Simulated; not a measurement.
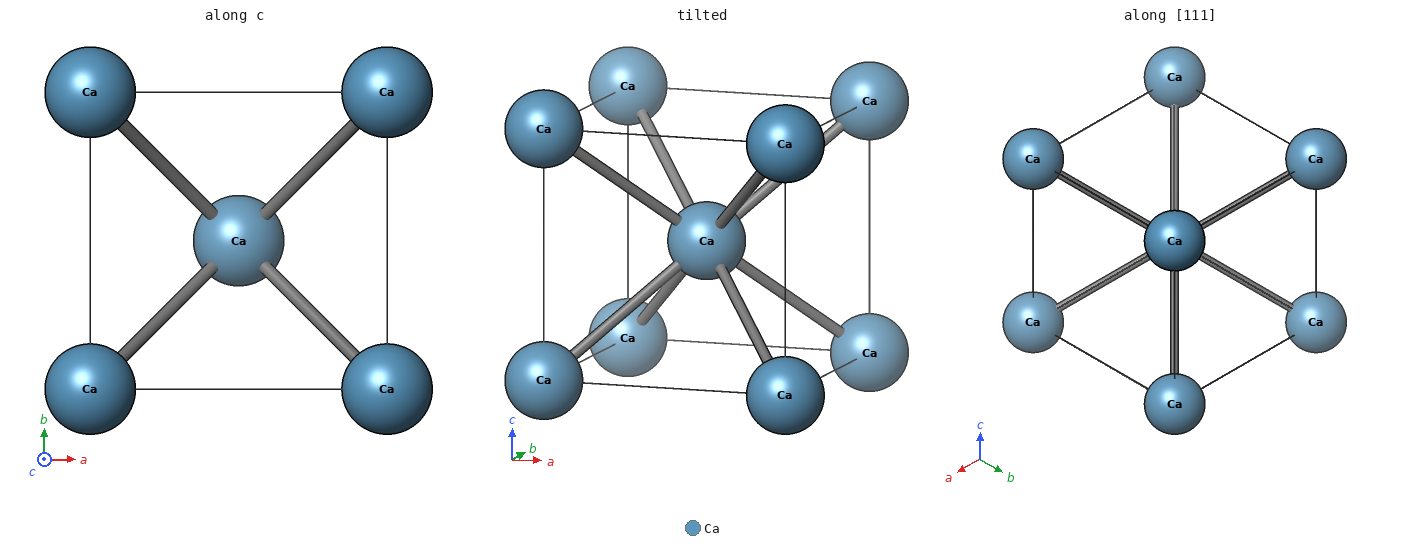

View along the c axis, slightly off an axis and along [111], drawn as a ball-and-stick model. The edges of the conventional unit cell are marked.

Contacts drawn as bonds: Ca–Ca up to 4.25 Å (cut-off distances).

> How many atoms does the box hold, once sharing is allowed for?

2 (calcium), counting shared atoms by their share.

> Identify the Bravais lattice.

Body-centred cubic.

> Name the structure type.

Body-centred cubic (W type).

> What kind of network do the bonds form?

The bonds build a three-dimensional framework.

Provenance: a structure based on an entry of the Crystallography Open Database. A relaxation with DFT PBE, scalar-relativistic, plane waves, PAW gave the geometry drawn.

Run time: the PBE cell relaxation behind this took 4.2 s (wall time) on 2 threads of Arm Neoverse V1, with a peak memory of 0.32 GiB. The host was shared with other jobs. The program was a development build.
